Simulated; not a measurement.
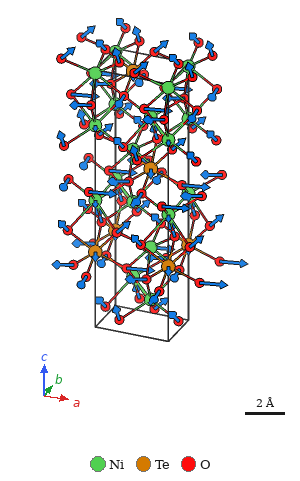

A relaxation of solid Ni₃TeO₆ (set up in R3) (coarse preliminary run). The starting structure is drawn; blue arrows show the displacements (the part carried along by the change of the cell is left out), magnified 50 times.

A ball-and-stick model of the conventional cell (3 times the calculation's cell), seen slightly off an axis. Lengths and directions refer to the drawn axes.

Computed with an electronic-structure code, DFT PBE, scalar-relativistic, plane waves, PAW. Set-up: plane-wave cutoff 420 eV; k-point mesh 6 × 6 × 6; occupations gaussian; smearing width 0.1 eV; collinear spin; cell and atoms relaxed; force threshold 0.04 eV/Å; at most 70 steps.

What did the optimiser do to the structure, and how much energy did it gain?

Over 3 accepted moves (4 points after the start) the energy falls by 13.6 meV per atom. The largest force component goes from 0.56 to 0.017 eV/Å. The pressure goes from 8.06 to 0.20 GPa. The SCF was repeated once at an unchanged geometry on a basis and grid sized afresh for the cell, which shifted the energy by 2.0 meV per atom at most. The largest moves relative to the cell, 0.032 Å, are those of O atoms. By element the largest moves are O 0.032 Å, Te 0.012 Å, Ni 0.009 Å. The drawn cell changes as follows: a = b 5.101 → 5.160 Å (+1.1 %), c 13.727 → 13.892 Å (+1.2 %); the volume changes by +3.5 %. Some distances before and after: O–Te 1.964 → 2.013 Å, O–Te 1.926 → 1.972 Å, Ni–O 2.128 → 2.146 Å, Ni–O 2.096 → 2.112 Å. The space group stays R3 (No. 146).

Timing: the PBE cell relaxation behind this (10 atoms in its input) took 93 s on 4 threads of Arm Neoverse V2, with a peak memory of 0.78 GiB. Command: `dft run input.yaml --threads 4 --pin off --max-ram 8192MiB --backend cpu --events-out ev --progress --plain --runs-dir out`. The host was shared, and the program was a development build.
